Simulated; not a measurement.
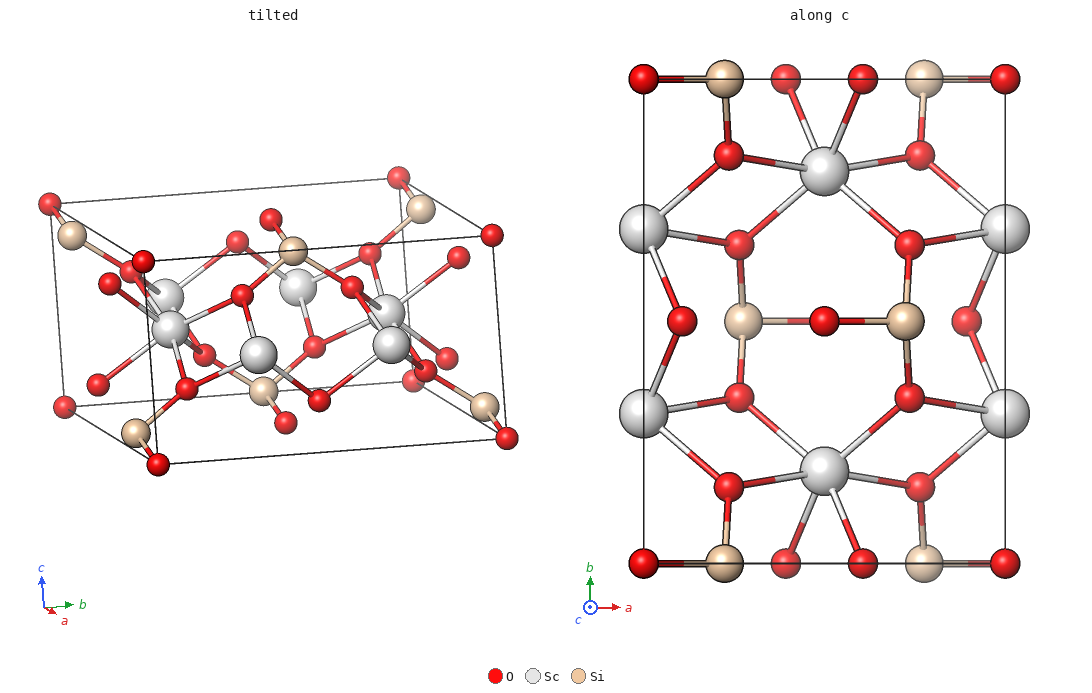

Ball-and-stick drawing of the structure, looking slightly off an axis and along the c axis. The lines enclose the conventional unit cell; boundary atoms appear with their images. Cell: a = 6.43 Å, b = 8.40 Å, c = 4.63 Å, α = 90.00°, β = 102.77°, γ = 90.00°.

Shown is a structure as deposited in the Crystallography Open Database, scaled to 96.6 % of the listed volume, as it stood before any relaxation. It was run through an electronic-structure code as a DFT input.

Question: What can be read from this drawing?

Answer: Formula: Sc$_{2}$Si$_{2}$O$_{7}$. Its lattice is base-centred monoclinic, its space group C2/m (No. 12). Counting shared atoms by their share gives 4 Sc, 4 Si, 14 O, or 22 atoms. Each Sc atom is coordinated by six O at about 2.1 to 2.2 Å. Each Si atom is coordinated by four O in a tetrahedral arrangement at about 1.6 Å. O takes three kinds of site: 8j with two Sc and one Si (about 2.1 to 2.2 Å to Sc, 1.6 Å to Si); 2a with two Si in a linear arrangement at about 1.6 Å; 4i with two Sc and one Si (about 2.1 Å to Sc, 1.6 Å to Si). The bonds build a three-dimensional framework.

The calculation: unnamed code, DFT, PAW plane waves, PBEsol, with plane-wave cutoff 420 eV, k-points about 0.25 Å⁻¹ apart, Fermi-Dirac smearing of 0.1 eV, no spin polarisation.

Question: Is it conducting or gapped at this level?

Answer: An insulator at this level, with a gap of 4.56 eV on the k-mesh.

Question: What are the atomic charges by Bader's partition?

Answer: Sc +2.08 e; Si +3.28 e; O -1.68 to -1.50 e.

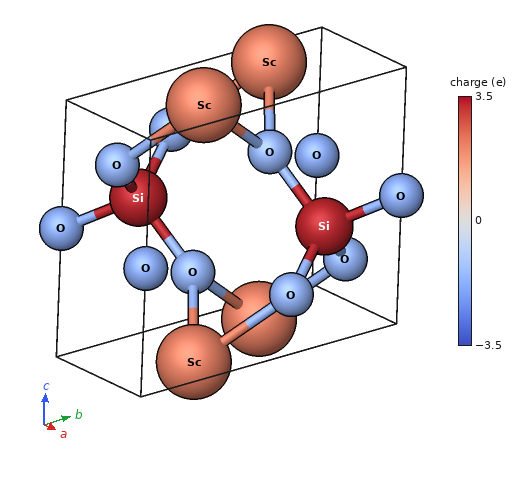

The atoms coloured by those charges. The run's cell of 11 atoms is drawn, so axes and origin can differ from the first picture.

Question: Has the structure come to rest?

Answer: No. The largest force is 0.88 eV/Å, on O. The pressure is 8.4 GPa, so the cell would expand.

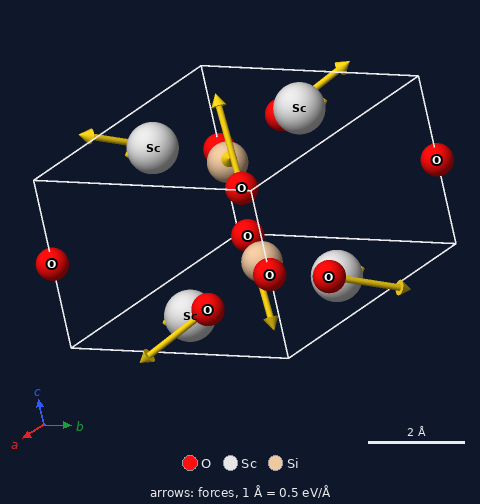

The forces as arrows. The run's cell of 11 atoms is drawn, so axes and origin can differ from the first picture.

The run behind this (11 atoms in its input) took 3 min (wall time) on one thread (processor not recorded). The program was a development build.
